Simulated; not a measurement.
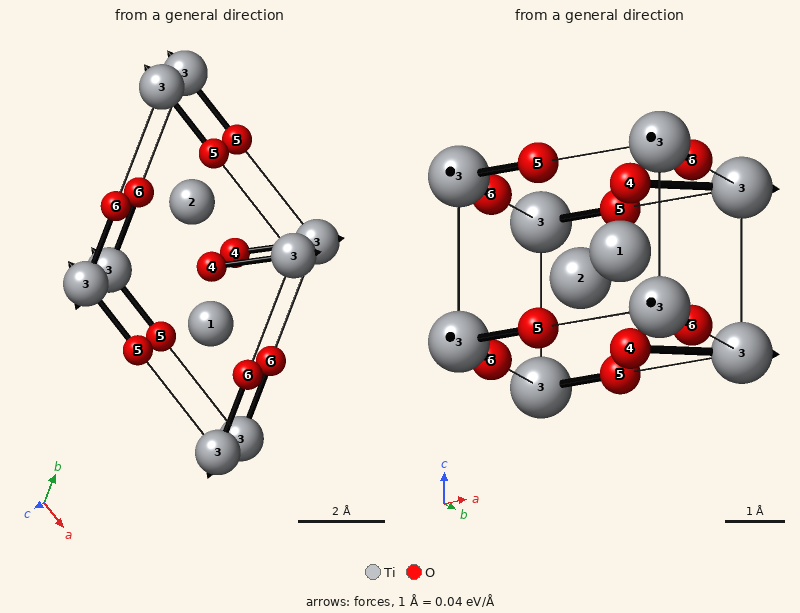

A spheres-only picture of a crystal structure, seen from two general directions. The simulation cell is outlined; an atom on or near a face, edge or corner is repeated at each equivalent position. The arrows are the computed forces on the atoms.

System: TiO. Run with DFT PBE+U, scalar-relativistic, plane waves, PAW and these settings: a kinetic-energy cutoff of 420 eV, a 12×12×12 mesh of k-points, Gaussian smearing of 0.1 eV, U_eff = 4.00 eV on Ti d, no spin polarisation.

> Would an optimiser stop at this geometry?

No. The atoms still feel forces of up to about 0.093 eV/Å, above a usual threshold of 0.01 to 0.03 eV/Å.

> Identify the atom with the maximum force.

All O atoms, about 0.093 eV/Å.

Origin of the cell: a structure listed in the Materials Project. Earlier steps of the study may have refined or changed the cell and positions. It went into a calculation with the program.

Time and hardware: the PBE+U single point behind this (6 atoms in its input) took 30 s of wall time on one thread of Intel Xeon Platinum 8488C (Sapphire Rapids), with a peak memory of 0.67 GiB. The host was shared, and the program was a development build.
